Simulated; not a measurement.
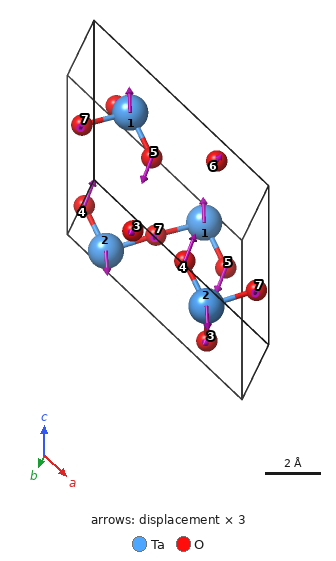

This is a relaxation of solid Ta2O5 (set up in C2). The starting structure is drawn; purple arrows show the displacements (the part carried along by the change of the cell is left out), magnified 3 times.

Style: ball-and-stick. Shown: the conventional cell (2 times the calculation's cell), from a free direction. Lengths and directions refer to the drawn axes.

The run lets cell and atoms move.

Theory: Kohn-Sham DFT of a periodic cell, r2SCAN with rVV10, built-in PAW.

Input
```yaml
crystal:
  lattice:
    - [4.418622, -3.326762, 0.0]
    - [4.418622, 3.326762, 0.0]
    - [-4.175894, 0.0, 4.459733]
  atoms:
    - { symbol: Ta, position: [0.794734, 0.768067, 0.880912] }
    - { symbol: Ta, position: [0.231933, 0.205266, 0.119088] }
    - { symbol: O, position: [0.016837, 0.502783, 0.031111] }
    - { symbol: O, position: [0.107214, 0.082077, 0.273689] }
    - { symbol: O, position: [0.917923, 0.892786, 0.726311] }
    - { symbol: O, position: [0.497217, 0.983163, 0.968889] }
    - { symbol: O, position: [0.54314, 0.45686, 0.5] }
hamiltonian:
  xc: r2scan
  pseudopotentials: { kind: paw }
  dispersion: rvv10
kpoints:
  mp_grid: { grid: [6, 6, 6] }
scf:
  occupations: { method: fermi_dirac, width: 0.05 }
output:
  forces: true
  stress: true
  eigenvalues: true
relax:
  f_tol: 0.01
  max_steps: 40
  cell: { stress_tol: 0.05 }
```

Launched with:
```bash
dft run input.yaml --threads 4 --pin off --max-ram 11264MiB --backend cpu --events-out ev --progress --plain --runs-dir out
```

**What did the optimiser do to the structure, and how much energy did it gain?**

The largest moves relative to the cell, 0.37 Å, are those of O4 and O5. O4 goes in a general direction near [1 0 3]. By element the largest moves are O 0.37 Å, Ta 0.33 Å. The drawn cell changes as follows: a 8.837 → 7.970 Å (−9.8 %), b 6.654 → 7.571 Å (+13.8 %), c 6.110 → 3.794 Å (−37.9 %), β 133.1° → 125.5°; the volume changes by −29.0 %. Among the contacts that change: Ta1–O5 4.488 → 2.068 Å, Ta1–Ta2 3.059 → 3.325 Å, Ta1–O4 2.083 → 2.177 Å, Ta1–O5 (another image) 1.873 → 1.934 Å. New near contacts form, among them: Ta1–O5 (4.49 → 2.07 Å), Ta2–O4 (4.49 → 2.07 Å). Bond angles that change, for instance: O3–Ta2–O6 121.2° → 159.3°, O4–Ta2–O6 121.5° → 99.8°, O3–Ta2–O4 115.6° → 99.8°. The space group (tolerance 0.01 Å) goes from C2 (No. 5) to C2/m (No. 12). After 23 accepted moves (26 points after the start) the energy has fallen by 1.149 eV per cell of the calculation. Largest force component: 0.51 eV/Å at the start, 0.00024 eV/Å at the end. Pressure: −5.29 GPa at the start and 0.00 GPa at the end. The line search rejected the trial step at point 17 of the run, counted from 0. The SCF was repeated twice at an unchanged geometry on a basis and grid sized afresh for the cell, which shifted the energy by 4.4 meV per cell of the calculation at most. The run took 9.7 min on 4 threads of Arm Neoverse V1, with other jobs on the host, peak memory 1 GiB.
